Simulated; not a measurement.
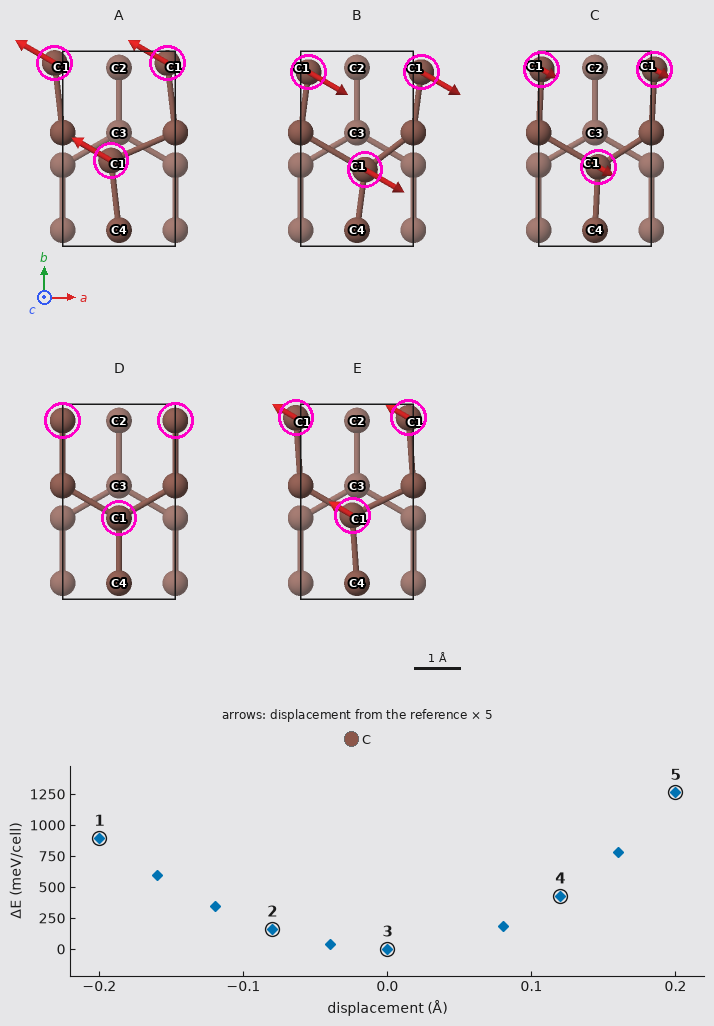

A scan of solid C (Fmmm): C1 (one in each cell of 4 atoms) is moved towards the nearest copy of atom 4 (C) at 1.423 Å, all else fixed. The frames are shuffled; the numbered points of the plot belong to them. A ball-and-stick model of the conventional cell (2 times the calculation's cell), seen along the c axis. The ringed atoms are those of the scanned coordinate. Red arrows: displacements from the reference. Lengths and directions refer to the drawn axes.

Computed with an electronic-structure code, DFT PBE+D3(BJ), scalar-relativistic, plane waves, PAW. Settings: plane-wave cutoff 420 eV; k-point mesh 22 × 22 × 8; occupations gaussian; smearing width 0.15 eV; no spin polarisation. Energies (free energies at the smearing named) are counted from the relaxed crystal.

Match the frames to the points.

Answer. Point 1 is frame B (the displacement −0.20 Å, 893 meV/cell); 2 is frame C (the displacement −0.08 Å, 161 meV/cell); 3 is frame D (the displacement 0.00 Å, 0 meV/cell); 4 is frame E (the displacement 0.12 Å, 428 meV/cell); 5 is frame A (the displacement 0.20 Å, 1263 meV/cell). The lowest computed point lies at the displacement 0.00 Å (0 meV/cell). A fit over the points gives a curvature at zero of about 54 eV/Å². The well is lopsided: at ±0.20 Å the energy is 1.4 times higher on the positive side. At the highest point the shortest interatomic distance is 1.22 Å, against 1.42 Å in the reference. The distortion takes the space group from Fmmm to Pm.

Run times: 10 of the runs behind this (PBE+D3(BJ) single point; inputs of 4 atoms) took 8.2 to 24 s of wall time each (median 17 s), on one thread of AMD EPYC 9R45 (Zen 5). Launch command: `dft run input.yaml --threads 1 --pin off --max-ram 2560MiB --backend cpu --events-out ev --progress --plain --runs-dir out`. The hosts were shared, so the times are rough. The program was a development build.
